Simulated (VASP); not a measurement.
# Run report: CdSe, optical-spectrum calculation (part 3 of 3)

CdSe (F-43m, 2 atoms in the cell); Kohn-Sham DFT of a periodic cell, PBE, VASP PAW PBE potentials, recommended, no spin polarisation (VASP 6.6.1); cutoff 520 eV, 8×8×8 k-mesh, Gaussian smearing of 0.03 eV. The structure derives from a Materials Project entry.

Geometry of the input (Å; fractional positions):
```
0.0000  3.0462  3.0462
3.0462  0.0000  3.0462
3.0462  3.0462  0.0000
Cd 0.0000  0.0000  0.0000
Se 0.7500  0.7500  0.7500
```

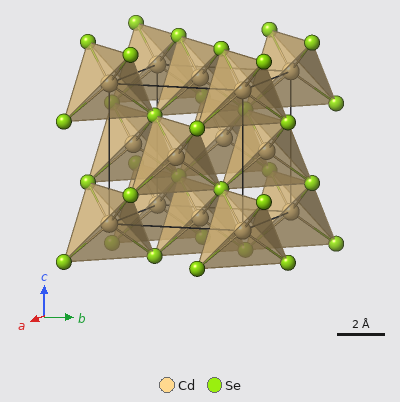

Figure 1. The input geometry (polyhedral view of the cell 4 times as large as that of the calculation, set on its symmetry axes, seen slightly off an axis; polyhedra are completed across the faces of the cell).

## Parts of OUTCAR, continued
```
  frequency dependent IMAGINARY DIELECTRIC FUNCTION (independent particle, no local field effects) current-current
     E(ev)      X         Y         Z        XY        YZ        ZX
  --------------------------------------------------------------------------------------------------------------
     0.00000    37.31690    37.31690    37.31690     0.00000    -0.00000     0.00000
     0.56709    14.48687    14.48687    14.48687     0.00000    -0.00000     0.00000
     1.13418     1.70046     1.70046     1.70046     0.00000    -0.00000     0.00000
     1.70127     7.19310     7.19310     7.19310     0.00000     0.00000     0.00000
     2.26836     3.25277     3.25277     3.25277     0.00000    -0.00000     0.00000
     2.83546     3.44568     3.44568     3.44568     0.00000    -0.00000     0.00000
     3.40255     8.46686     8.46686     8.46686    -0.00000    -0.00000     0.00000
     3.96964     8.59448     8.59448     8.59448     0.00000    -0.00000    -0.00000
     4.53673     4.08363     4.08363     4.08363     0.00000     0.00000     0.00000
     5.10382    10.86617    10.86617    10.86617     0.00000     0.00000     0.00000
     5.67091     9.33449     9.33449     9.33449     0.00000    -0.00000    -0.00000
     6.23800     7.55843     7.55843     7.55843     0.00000     0.00000    -0.00000
     6.80509     6.79667     6.79667     6.79667    -0.00000     0.00000    -0.00000
     7.37219     7.10804     7.10804     7.10804    -0.00000     0.00000    -0.00000
     7.93928     4.69061     4.69061     4.69061     0.00000    -0.00000     0.00000
     8.50637     2.10279     2.10279     2.10279    -0.00000    -0.00000    -0.00000
     9.07346     2.00956     2.00956     2.00956    -0.00000    -0.00000     0.00000
     9.64055     1.62605     1.62605     1.62605     0.00000     0.00000     0.00000
    10.20764     1.19508     1.19508     1.19508     0.00000     0.00000     0.00000
    10.77473     1.61012     1.61012     1.61012     0.00000     0.00000     0.00000
    11.34182     1.25831     1.25831     1.25831     0.00000     0.00000     0.00000
    11.90891     1.01599     1.01599     1.01599    -0.00000    -0.00000    -0.00000
    12.47601     0.78913     0.78913     0.78913    -0.00000    -0.00000    -0.00000
    13.04310     0.76523     0.76523     0.76523    -0.00000     0.00000     0.00000
    13.61019     0.78821     0.78821     0.78821    -0.00000     0.00000     0.00000
    14.17728     0.87542     0.87542     0.87542    -0.00000    -0.00000    -0.00000
    14.74437     0.84554     0.84554     0.84554     0.00000    -0.00000     0.00000
    15.31146     0.62782     0.62782     0.62782     0.00000     0.00000    -0.00000
    15.87855     0.41884     0.41884     0.41884    -0.00000     0.00000    -0.00000
    16.44564     0.54645     0.54645     0.54645     0.00000     0.00000    -0.00000
    17.01273     0.66545     0.66545     0.66545     0.00000     0.00000    -0.00000
    17.57983     0.38444     0.38444     0.38444    -0.00000    -0.00000     0.00000
    18.14692     0.32449     0.32449     0.32449    -0.00000    -0.00000    -0.00000
    18.71401     0.36204     0.36204     0.36204    -0.00000    -0.00000    -0.00000
    19.28110     0.42559     0.42559     0.42559    -0.00000     0.00000    -0.00000
    19.84819     0.42416     0.42416     0.42416    -0.00000     0.00000    -0.00000
    20.41528     0.54059     0.54059     0.54059     0.00000    -0.00000    -0.00000
    20.98237     0.35546     0.35546     0.35546     0.00000    -0.00000    -0.00000
    21.54946     0.27215     0.27215     0.27215     0.00000    -0.00000    -0.00000
    22.11656     0.29336     0.29336     0.29336     0.00000    -0.00000     0.00000
    22.68365     0.35796     0.35796     0.35796     0.00000    -0.00000     0.00000
    23.25074     0.34818     0.34818     0.34818     0.00000     0.00000     0.00000
    23.81783     0.21088     0.21088     0.21088    -0.00000    -0.00000     0.00000
    24.38492     0.24894     0.24894     0.24894    -0.00000     0.00000     0.00000
    24.95201     0.25850     0.25850     0.25850    -0.00000    -0.00000     0.00000
    25.51910     0.25269     0.25269     0.25269     0.00000     0.00000     0.00000
    26.08619     0.23479     0.23479     0.23479     0.00000     0.00000     0.00000
    26.65328     0.17923     0.17923     0.17923     0.00000    -0.00000     0.00000
    27.22038     0.17801     0.17801     0.17801     0.00000     0.00000    -0.00000
    27.78747     0.24418     0.24418     0.24418     0.00000     0.00000     0.00000
    28.35456     0.22454     0.22454     0.22454     0.00000    -0.00000     0.00000
    28.92165     0.22897     0.22897     0.22897     0.00000     0.00000    -0.00000
    29.48874     0.24839     0.24839     0.24839     0.00000    -0.00000    -0.00000
    30.05583     0.19219     0.19219     0.19219    -0.00000    -0.00000     0.00000
    30.62292     0.17314     0.17314     0.17314    -0.00000     0.00000    -0.00000
    31.19001     0.20157     0.20157     0.20157     0.00000    -0.00000     0.00000
    31.75710     0.14170     0.14170     0.14170    -0.00000    -0.00000     0.00000
    32.32420     0.18165     0.18165     0.18165     0.00000    -0.00000     0.00000
    32.89129     0.21075     0.21075     0.21075    -0.00000    -0.00000     0.00000
    33.45838     0.20903     0.20903     0.20903    -0.00000    -0.00000    -0.00000
    34.02547     0.14583     0.14583     0.14583    -0.00000    -0.00000     0.00000
    34.59256     0.17364     0.17364     0.17364    -0.00000     0.00000     0.00000
    35.15965     0.13812     0.13812     0.13812     0.00000    -0.00000    -0.00000
    35.72674     0.19446     0.19446     0.19446     0.00000     0.00000     0.00000
    36.29383     0.19597     0.19597     0.19597    -0.00000     0.00000     0.00000
    36.86093     0.10539     0.10539     0.10539    -0.00000     0.00000    -0.00000
    37.42802     0.11183     0.11183     0.11183    -0.00000     0.00000    -0.00000
    37.99511     0.02492     0.02492     0.02492     0.00000    -0.00000    -0.00000
    38.56220     0.01255     0.01255     0.01255    -0.00000    -0.00000    -0.00000
    39.12929     0.01707     0.01707     0.01707     0.00000    -0.00000    -0.00000
    39.69638     0.00676     0.00676     0.00676     0.00000    -0.00000    -0.00000
    40.26347     0.00581     0.00581     0.00581    -0.00000    -0.00000     0.00000
    40.83056     0.00308     0.00308     0.00308     0.00000     0.00000    -0.00000
    41.39765     0.00179     0.00179     0.00179    -0.00000     0.00000    -0.00000
    41.96475     0.00143     0.00143     0.00143    -0.00000     0.00000    -0.00000
    42.53184     0.00081     0.00081     0.00081    -0.00000     0.00000    -0.00000
    43.09893     0.00063     0.00063     0.00063    -0.00000     0.00000    -0.00000
    43.66602     0.00056     0.00056     0.00056    -0.00000     0.00000    -0.00000
    44.23311     0.00051     0.00051     0.00051    -0.00000     0.00000    -0.00000
    44.80020     0.00039     0.00039     0.00039    -0.00000     0.00000    -0.00000
    45.36729     0.00031     0.00031     0.00031    -0.00000     0.00000    -0.00000
    45.93438     0.00027     0.00027     0.00027    -0.00000     0.00000    -0.00000
    46.50147     0.00024     0.00024     0.00024    -0.00000     0.00000    -0.00000
    47.06857     0.00021     0.00021     0.00021    -0.00000     0.00000    -0.00000
    47.63566     0.00019     0.00019     0.00019    -0.00000     0.00000    -0.00000
    48.20275     0.00017     0.00017     0.00017    -0.00000     0.00000    -0.00000
    48.76984     0.00016     0.00016     0.00016    -0.00000     0.00000    -0.00000
    49.33693     0.00014     0.00014     0.00014    -0.00000     0.00000    -0.00000
    49.90402     0.00013     0.00013     0.00013    -0.00000     0.00000    -0.00000
    50.47111     0.00012     0.00012     0.00012    -0.00000     0.00000    -0.00000
    51.03820     0.00011     0.00011     0.00011    -0.00000     0.00000    -0.00000
    51.60530     0.00010     0.00010     0.00010    -0.00000     0.00000    -0.00000
    52.17239     0.00009     0.00009     0.00009    -0.00000     0.00000    -0.00000
    52.73948     0.00009     0.00009     0.00009    -0.00000     0.00000    -0.00000
    53.30657     0.00008     0.00008     0.00008    -0.00000     0.00000    -0.00000
    53.87366     0.00007     0.00007     0.00007    -0.00000     0.00000    -0.00000
    54.44075     0.00007     0.00007     0.00007    -0.00000     0.00000    -0.00000
    55.00784     0.00006     0.00006     0.00006    -0.00000     0.00000    -0.00000
    55.57493     0.00006     0.00006     0.00006    -0.00000     0.00000    -0.00000
    56.14202     0.00006     0.00006     0.00006    -0.00000     0.00000    -0.00000

  frequency dependent      REAL DIELECTRIC FUNCTION (independent particle, no local field effects) current-current
     E(ev)        X           Y           Z          XY          YZ          ZX
  --------------------------------------------------------------------------------------------------------------
     0.00000    11.06392    11.06392    11.06392     0.00000    -0.00000     0.00000
     0.56709     7.66408     7.66408     7.66408     0.00000    -0.00000     0.00000
     1.13418     6.83841     6.83841     6.83841     0.00000    -0.00000     0.00000
     1.70127     7.79092     7.79092     7.79092    -0.00000    -0.00000     0.00000
     2.26836     8.43851     8.43851     8.43851    -0.00000    -0.00000     0.00000
     2.83546     6.99493     6.99493     6.99493    -0.00000    -0.00000    -0.00000
     3.40255     4.82327     4.82327     4.82327     0.00000     0.00000    -0.00000
     3.96964     3.74604     3.74604     3.74604     0.00000     0.00000    -0.00000
     4.53673     5.54166     5.54166     5.54166     0.00000     0.00000     0.00000
     5.10382     0.74310     0.74310     0.74310    -0.00000    -0.00000    -0.00000
     5.67091     3.27774     3.27774     3.27774    -0.00000     0.00000    -0.00000
     6.23800     0.26050     0.26050     0.26050    -0.00000     0.00000    -0.00000
     6.80509    -0.08343    -0.08343    -0.08343     0.00000     0.00000     0.00000
     7.37219    -1.50406    -1.50406    -1.50406     0.00000    -0.00000     0.00000
     7.93928    -3.59499    -3.59499    -3.59499    -0.00000    -0.00000    -0.00000
     8.50637    -1.55606    -1.55606    -1.55606    -0.00000    -0.00000    -0.00000
     9.07346    -1.27749    -1.27749    -1.27749     0.00000     0.00000     0.00000
     9.64055    -1.01670    -1.01670    -1.01670     0.00000     0.00000     0.00000
    10.20764    -0.71192    -0.71192    -0.71192    -0.00000    -0.00000    -0.00000
    10.77473    -0.68255    -0.68255    -0.68255     0.00000     0.00000     0.00000
    11.34182    -0.29917    -0.29917    -0.29917    -0.00000    -0.00000    -0.00000
    11.90891    -0.67022    -0.67022    -0.67022    -0.00000    -0.00000    -0.00000
    12.47601    -0.10575    -0.10575    -0.10575    -0.00000     0.00000     0.00000
    13.04310    -0.05095    -0.05095    -0.05095    -0.00000     0.00000    -0.00000
    13.61019     0.15782     0.15782     0.15782     0.00000     0.00000     0.00000
    14.17728     0.17113     0.17113     0.17113     0.00000    -0.00000    -0.00000
    14.74437    -0.04238    -0.04238    -0.04238     0.00000     0.00000     0.00000
    15.31146    -0.00441    -0.00441    -0.00441    -0.00000    -0.00000    -0.00000
    15.87855     0.22413     0.22413     0.22413     0.00000    -0.00000    -0.00000
    16.44564     0.31924     0.31924     0.31924     0.00000    -0.00000    -0.00000
    17.01273     0.27375     0.27375     0.27375    -0.00000     0.00000     0.00000
    17.57983     0.17464     0.17464     0.17464    -0.00000     0.00000     0.00000
    18.14692     0.34427     0.34427     0.34427    -0.00000     0.00000     0.00000
    18.71401     0.48014     0.48014     0.48014    -0.00000    -0.00000     0.00000
    19.28110     0.53005     0.53005     0.53005    -0.00000    -0.00000    -0.00000
    19.84819     0.55386     0.55386     0.55386     0.00000    -0.00000     0.00000
    20.41528     0.43946     0.43946     0.43946     0.00000    -0.00000     0.00000
    20.98237     0.30156     0.30156     0.30156     0.00000    -0.00000     0.00000
    21.54946     0.48245     0.48245     0.48245     0.00000    -0.00000     0.00000
    22.11656     0.47662     0.47662     0.47662     0.00000     0.00000     0.00000
    22.68365     0.58062     0.58062     0.58062    -0.00000     0.00000     0.00000
    23.25074     0.48935     0.48935     0.48935    -0.00000     0.00000    -0.00000
    23.81783     0.51987     0.51987     0.51987    -0.00000     0.00000     0.00000
    24.38492     0.52588     0.52588     0.52588    -0.00000    -0.00000    -0.00000
    24.95201     0.64922     0.64922     0.64922     0.00000    -0.00000     0.00000
    25.51910     0.58179     0.58179     0.58179     0.00000    -0.00000    -0.00000
    26.08619     0.61866     0.61866     0.61866     0.00000    -0.00000    -0.00000
    26.65328     0.59055     0.59055     0.59055    -0.00000     0.00000    -0.00000
    27.22038     0.68071     0.68071     0.68071    -0.00000     0.00000    -0.00000
    27.78747     0.67988     0.67988     0.67988     0.00000    -0.00000    -0.00000
    28.35456     0.67574     0.67574     0.67574    -0.00000    -0.00000    -0.00000
    28.92165     0.68086     0.68086     0.68086    -0.00000    -0.00000    -0.00000
    29.48874     0.69349     0.69349     0.69349    -0.00000    -0.00000     0.00000
    30.05583     0.65757     0.65757     0.65757    -0.00000    -0.00000     0.00000
    30.62292     0.67126     0.67126     0.67126    -0.00000    -0.00000    -0.00000
    31.19001     0.70204     0.70204     0.70204    -0.00000    -0.00000    -0.00000
    31.75710     0.69792     0.69792     0.69792    -0.00000     0.00000     0.00000
    32.32420     0.73937     0.73937     0.73937    -0.00000    -0.00000     0.00000
    32.89129     0.70026     0.70026     0.70026    -0.00000    -0.00000    -0.00000
    33.45838     0.71024     0.71024     0.71024     0.00000     0.00000    -0.00000
    34.02547     0.66646     0.66646     0.66646    -0.00000     0.00000    -0.00000
    34.59256     0.71712     0.71712     0.71712     0.00000     0.00000     0.00000
    35.15965     0.71346     0.71346     0.71346     0.00000     0.00000    -0.00000
    35.72674     0.71538     0.71538     0.71538    -0.00000     0.00000    -0.00000
    36.29383     0.64655     0.64655     0.64655    -0.00000    -0.00000    -0.00000
    36.86093     0.60723     0.60723     0.60723    -0.00000     0.00000    -0.00000
    37.42802     0.63359     0.63359     0.63359    -0.00000    -0.00000     0.00000
    37.99511     0.63733     0.63733     0.63733     0.00000     0.00000     0.00000
    38.56220     0.68336     0.68336     0.68336    -0.00000     0.00000     0.00000
    39.12929     0.70611     0.70611     0.70611     0.00000     0.00000     0.00000
    39.69638     0.72572     0.72572     0.72572    -0.00000     0.00000    -0.00000
    40.26347     0.74019     0.74019     0.74019    -0.00000     0.00000    -0.00000
    40.83056     0.75592     0.75592     0.75592    -0.00000     0.00000    -0.00000
    41.39765     0.76825     0.76825     0.76825    -0.00000     0.00000    -0.00000
    41.96475     0.77923     0.77923     0.77923    -0.00000     0.00000    -0.00000
    42.53184     0.78873     0.78873     0.78873    -0.00000     0.00000    -0.00000
    43.09893     0.79763     0.79763     0.79763    -0.00000     0.00000    -0.00000
    43.66602     0.80576     0.80576     0.80576    -0.00000     0.00000    -0.00000
    44.23311     0.81317     0.81317     0.81317    -0.00000     0.00000    -0.00000
    44.80020     0.81985     0.81985     0.81985    -0.00000     0.00000    -0.00000
    45.36729     0.82618     0.82618     0.82618    -0.00000     0.00000    -0.00000
    45.93438     0.83206     0.83206     0.83206    -0.00000     0.00000    -0.00000
    46.50147     0.83756     0.83756     0.83756    -0.00000     0.00000    -0.00000
    47.06857     0.84273     0.84273     0.84273    -0.00000     0.00000    -0.00000
    47.63566     0.84759     0.84759     0.84759    -0.00000     0.00000    -0.00000
    48.20275     0.85218     0.85218     0.85218    -0.00000     0.00000    -0.00000
    48.76984     0.85653     0.85653     0.85653    -0.00000     0.00000    -0.00000
    49.33693     0.86065     0.86065     0.86065    -0.00000     0.00000    -0.00000
    49.90402     0.86457     0.86457     0.86457    -0.00000     0.00000    -0.00000
    50.47111     0.86830     0.86830     0.86830    -0.00000     0.00000    -0.00000
    51.03820     0.87185     0.87185     0.87185    -0.00000     0.00000    -0.00000
    51.60530     0.87524     0.87524     0.87524    -0.00000     0.00000    -0.00000
    52.17239     0.87848     0.87848     0.87848    -0.00000     0.00000    -0.00000
    52.73948     0.88158     0.88158     0.88158    -0.00000     0.00000    -0.00000
    53.30657     0.88455     0.88455     0.88455    -0.00000     0.00000    -0.00000
    53.87366     0.88740     0.88740     0.88740    -0.00000     0.00000    -0.00000
    54.44075     0.89013     0.89013     0.89013    -0.00000     0.00000    -0.00000
    55.00784     0.89275     0.89275     0.89275    -0.00000     0.00000    -0.00000
    55.57493     0.89528     0.89528     0.89528    -0.00000     0.00000    -0.00000
    56.14202     0.89770     0.89770     0.89770    -0.00000     0.00000    -0.00000
```

## CONTCAR
```
CdSe
   1.00000000000000
     0.0000000000000000    3.0462087288999999    3.0462087288999999
     3.0462087288999999    0.0000000000000000    3.0462087288999999
     3.0462087288999999    3.0462087288999999    0.0000000000000000
  Cd              Se
     1     1
Direct
     0.0000000000000000    0.0000000000000000    0.0000000000000000
     0.7500000000000000    0.7500000000000000    0.7500000000000000

  0.00000000E+00  0.00000000E+00  0.00000000E+00
  0.00000000E+00  0.00000000E+00  0.00000000E+00
```

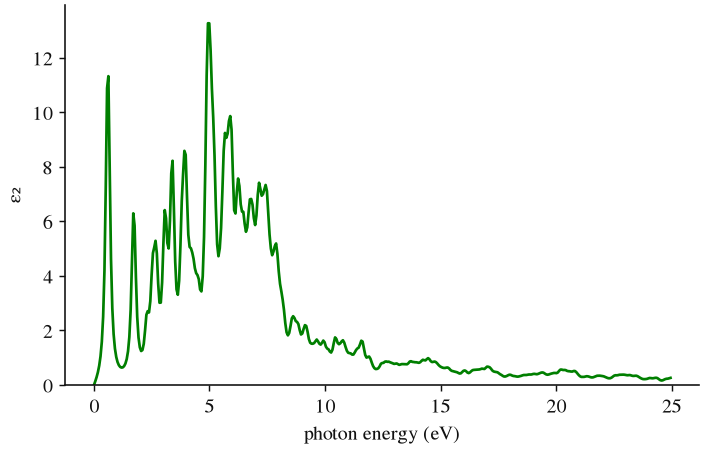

Figure 2. Imaginary part of the dielectric function (first component that the program prints). The highest peak, 13.3, lies at 4.93 eV.

## Key numbers

| quantity | value |
| --- | --- |
| outcome | converged |
| space group (tolerance 0.01 Å) | F-43m (216) |
| electrons treated | 18 |
| free energy | −5.4719 eV |
| Fermi energy of the self-consistent step | 1.053 eV |
| gap on the k-point mesh | 0.60 eV |
| pressure | 2.86 GPa |
| largest force (length of the vector) | under 0.001 eV/Å |
| wall time | 43 s |
| peak memory | 0.23 GiB |

Hardware used: one MPI rank of Intel Xeon Platinum 8259CL (Skylake/Cascade Lake). The host was shared with other jobs.
